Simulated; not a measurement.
## Two runs on SrO

System: SrO (2 atoms in the cell).
Method of the first run: Kohn-Sham DFT of a periodic cell, PBE, built-in PAW, no spin polarisation.

The structure derives from an entry of the Crystallography Open Database. Text and figures count atoms from 1; the logs count them from 0 in places.

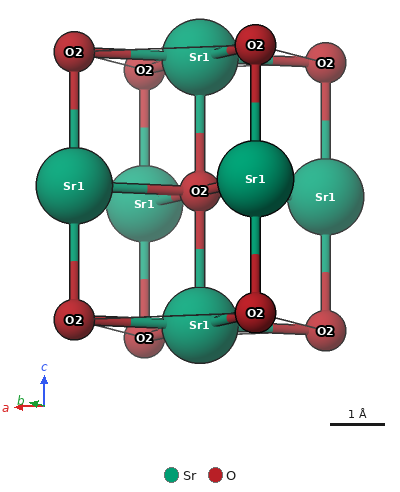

**Figure 1.** The input geometry (ball-and-stick view of the cell 2 times as large as that of the calculation, set on its symmetry axes, seen at an oblique angle; atoms are numbered from 1 in the order of the input). An atom can appear more than once, as a periodic image. Near neighbours in the periodic cell (some may lie outside the picture): Sr has 6 O at 2.51 to 2.57 Å; O has 6 Sr at 2.51 to 2.57 Å.

## Input, the first run
```yaml
crystal:
  lattice:
    - [0.0, 2.5663, 2.514974]
    - [2.5663, 0.0, 2.514974]
    - [2.5663, 2.5663, 0.0]
  atoms:
    - { symbol: Sr, position: [0.5, 0.5, 0.5] }
    - { symbol: O, position: [0.0, 0.0, 0.0] }
hamiltonian:
  xc: pbe
  pseudopotentials: { kind: paw }
kpoints:
  mp_grid: { grid: [9, 9, 9] }
scf:
  occupations: { method: fermi_dirac, width: 0.05 }
output:
  forces: true
  stress: true
  eigenvalues: true
```

Command:
```bash
dft run input.yaml --threads 2 --pin off --max-ram 5632MiB --backend cpu --events-out ev --progress --plain --runs-dir out
```

Hardware: 2 threads of Arm Neoverse N1, 24 GiB of memory available, shared host.

## Output, shortened to warnings, some set-up lines, iterations and results (the first run)
```
Basis set: ecut = 420 eV, 637 PW (Γ), exchange–correlation on 50×50×50 points (8 copies of the dense FFT grid, shifted against one another)
Symmetry: 16 space group operations
k-points: 75 of 729
Initial density: superposition of atomic densities (neutral atoms: chi_scale 0, normalization atom), corrected by the library's trained network
[...]
SCF iter   1: F=—  HF=-4114.592534 eV  |F-HF|=—  |Δ(HF+E_count)|=         —  Δρ=3.84e-4  dr2=8.31e-6  ethr=1.77e-3  ⟨swp⟩=8.6  Hψ=7239  notcnv=0
SCF iter   2: F=—  HF=-4114.593309 eV  |F-HF|=—  |Δ(HF+E_count)|=   7.75e-4  Δρ=4.36e-4  dr2=6.40e-5  ethr=5.19e-8  ⟨swp⟩=4.2  Hψ=3066  notcnv=0
SCF iter   3: F=—  HF=-4114.593329 eV  |F-HF|=—  |Δ(HF+E_count)|=   2.00e-5  Δρ=2.15e-4  dr2=1.33e-5  ethr=5.19e-8  ⟨swp⟩=2.7  Hψ=1413  notcnv=0
SCF iter   4: F=—  HF=-4114.593356 eV  |F-HF|=—  |Δ(HF+E_count)|=   2.64e-5  Δρ=7.03e-5  dr2=1.68e-6  ethr=5.19e-8  ⟨swp⟩=3.0  Hψ=1566  notcnv=0
SCF iter   5: F=—  HF=-4114.593356 eV  |F-HF|=—  |Δ(HF+E_count)|=   1.56e-7  Δρ=3.49e-5  dr2=4.23e-7  ethr=1.05e-8  ⟨swp⟩=1.0  Hψ=900  notcnv=0
SCF iter   6: F=—  HF=-4114.593356 eV  |F-HF|=—  |Δ(HF+E_count)|=   6.73e-8  Δρ=1.67e-5  dr2=1.00e-7  ethr=2.65e-9  ⟨swp⟩=1.3  Hψ=921  notcnv=0
SCF iter   7: F=-4114.593356 eV  HF=-4114.593356 eV  |F-HF|=9.48e-9  |Δ(HF+E_count)|=   1.80e-8  Δρ=5.64e-6  dr2=1.10e-8  ethr=6.25e-10  ⟨swp⟩=5.3  Hψ=3362  notcnv=0
SCF 1 converged in 7 iterations: F = -4114.593356 eV  dr2 = 1.10e-8
SCF converged after 7 iterations
Free energy (F): -4114.593356 eV
Harris-Foulkes:  -4114.593356 eV  (|F-HF|=9.48e-9)
Internal energy: -4114.593356 eV  (E = F + TS)
E sigma→0 (E₀):  -4114.593356 eV
Fermi energy:    9.931310 eV
--- Per-component energies (eV) ---
  E_band       = -52.662678
  E_kinetic    = 424.312105
  E_local      = -852.176960  (includes V_loc(G=0)·N_el)
  E_nonlocal   = 250.325494
  E_hartree    = 230.307586
  E_xc         = -249.790166
  E_vxc        = -259.730922  (∫ρ·V_xc dr)
  E_paw        = -2852.440213  (= ΣΔE_a)
  E_vpaw       = -76.008407  (= ΣTr[D̂ρ^β])
  E_aug_tail   = 0.002432  (compensation charges beyond the density's cutoff)
  E_ewald      = -1065.133633
  E_smearing   = -0.000000  (= −TS)
  E_closure    = 0.000000  (closes the sum)
  Σ components = -4114.593356   (vs F -4114.593356, Δ=0.00e0)
--- Forces (eV/Å), atoms counted from 1 ---
  atom   1  Sr    -0.00000000     0.00000000     0.00000000
  atom   2  O     -0.00000000     0.00000000    -0.00000000
  max |Σ_I F_I| component: 2.37e-30 eV/Å
--- Stress (GPa, compression-positive) ---
        4.426224       0.000000       0.000000
        0.000000       4.426224       0.000000
        0.000000       0.000000       7.677499
  P = ⅓ Tr σ = 5.5100 GPa (55.100 kbar)
```

The input of the second run differs as follows (lines with − go, lines with + come):
```diff
-    - [0.0, 2.5663, 2.514974]
-    - [2.5663, 0.0, 2.514974]
+    - [0.0, 2.5663, 2.463648]
+    - [2.5663, 0.0, 2.463648]
```

How does the second run compare with the first run?

With the same functional and potentials, the second run lies 21.8 meV per atom higher. The gap on the mesh goes from 3.26 to 3.13 eV. The pressure goes from 5.51 to 8.16 GPa. The volume per atom goes from 16.56 to 16.23 Å³. The SCF takes 6 iterations against 7. The plane waves at Γ go from 637 to 629.

## Output, shortened to warnings, some set-up lines, iterations and results (the second run)
```
Basis set: ecut = 420 eV, 629 PW (Γ), exchange–correlation on 48×48×50 points (8 copies of the dense FFT grid, shifted against one another)
Symmetry: 16 space group operations
k-points: 75 of 729
Initial density: superposition of atomic densities (neutral atoms: chi_scale 0, normalization atom), corrected by the library's trained network
[...]
SCF iter   1: F=—  HF=-4114.548992 eV  |F-HF|=—  |Δ(HF+E_count)|=         —  Δρ=4.58e-4  dr2=2.51e-5  ethr=1.77e-3  ⟨swp⟩=8.7  Hψ=7318  notcnv=0
SCF iter   2: F=—  HF=-4114.549691 eV  |F-HF|=—  |Δ(HF+E_count)|=   6.99e-4  Δρ=4.19e-4  dr2=5.76e-5  ethr=1.57e-7  ⟨swp⟩=3.7  Hψ=2742  notcnv=0
SCF iter   3: F=—  HF=-4114.549717 eV  |F-HF|=—  |Δ(HF+E_count)|=   2.60e-5  Δρ=1.77e-4  dr2=6.62e-6  ethr=1.57e-7  ⟨swp⟩=2.0  Hψ=1124  notcnv=0
SCF iter   4: F=—  HF=-4114.549738 eV  |F-HF|=—  |Δ(HF+E_count)|=   2.13e-5  Δρ=6.21e-5  dr2=1.01e-6  ethr=4.14e-8  ⟨swp⟩=2.8  Hψ=1433  notcnv=0
SCF iter   5: F=—  HF=-4114.549738 eV  |F-HF|=—  |Δ(HF+E_count)|=   3.08e-7  Δρ=2.72e-5  dr2=2.38e-7  ethr=6.29e-9  ⟨swp⟩=2.0  Hψ=1091  notcnv=0
SCF iter   6: F=-4114.549738 eV  HF=-4114.549738 eV  |F-HF|=2.48e-8  |Δ(HF+E_count)|=   2.56e-8  Δρ=9.15e-6  dr2=2.84e-8  ethr=6.25e-10  ⟨swp⟩=5.9  Hψ=3906  notcnv=0
SCF 1 converged in 6 iterations: F = -4114.549738 eV  dr2 = 2.84e-8
SCF converged after 6 iterations
Free energy (F): -4114.549738 eV
Harris-Foulkes:  -4114.549738 eV  (|F-HF|=2.48e-8)
Internal energy: -4114.549738 eV  (E = F + TS)
E sigma→0 (E₀):  -4114.549738 eV
Fermi energy:    10.180617 eV
--- Per-component energies (eV) ---
  E_band       = -48.377970
  E_kinetic    = 425.254571
  E_local      = -843.333733  (includes V_loc(G=0)·N_el)
  E_nonlocal   = 250.449575
  E_hartree    = 227.725566
  E_xc         = -250.068092
  E_vxc        = -260.107594  (∫ρ·V_xc dr)
  E_paw        = -2852.513238  (= ΣΔE_a)
  E_vpaw       = -76.091807  (= ΣTr[D̂ρ^β])
  E_aug_tail   = 0.002427  (compensation charges beyond the density's cutoff)
  E_ewald      = -1072.066814
  E_smearing   = -0.000000  (= −TS)
  E_closure    = -0.000000  (closes the sum)
  Σ components = -4114.549738   (vs F -4114.549738, Δ=0.00e0)
--- Forces (eV/Å), atoms counted from 1 ---
  atom   1  Sr    -0.00000000     0.00000000    -0.00000000
  atom   2  O     -0.00000000     0.00000000     0.00000000
  max |Σ_I F_I| component: 3.16e-30 eV/Å
--- Stress (GPa, compression-positive) ---
        5.628228       0.000000       0.000000
        0.000000       5.628228       0.000000
        0.000000      -0.000000      13.208934
  P = ⅓ Tr σ = 8.1551 GPa (81.551 kbar)
```

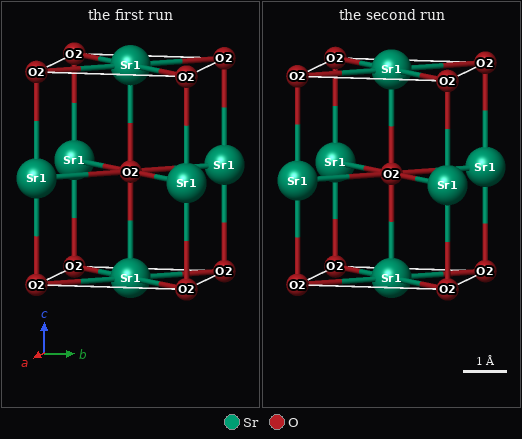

**Figure 2.** The two input geometries at one scale (ball-and-stick view of the cell 2 times as large as that of the calculation, set on its symmetry axes, seen slightly off an axis). The atoms keep their places relative to the cell (all moves are under 0.005 Å). The drawn cell changes as follows: a = b stay at 3.629 Å, c 5.030 → 4.927 Å (−2.0 %); the volume changes by −2.0 %. Among the contacts that change: Sr1–O2 2.515 → 2.464 Å.

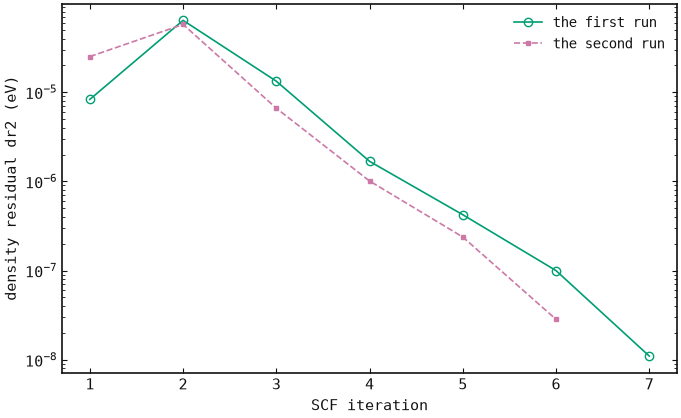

**Figure 3.** Convergence of the two runs: density residual dr2 against the SCF iteration. The first run takes 7 iterations in all, and the second run takes 6.

## The two runs side by side

```csv
quantity,the first run,the second run
outcome,converged,converged
free energy per atom (eV),−2057.2967,−2057.2749
gap on the mesh (eV),3.26,3.13
pressure (GPa),5.51,8.16
volume per atom (Å³),16.56,16.23
largest force (eV/Å),0.000,0.000
SCF iterations,7,6
irreducible k-points,75,75
plane waves at Γ,637,629
wall time (shared host),1.7 s,1.6 s
```

For the first run: The cell is under a pressure of 5.5 GPa at this level, so it is not at its volume of zero pressure.
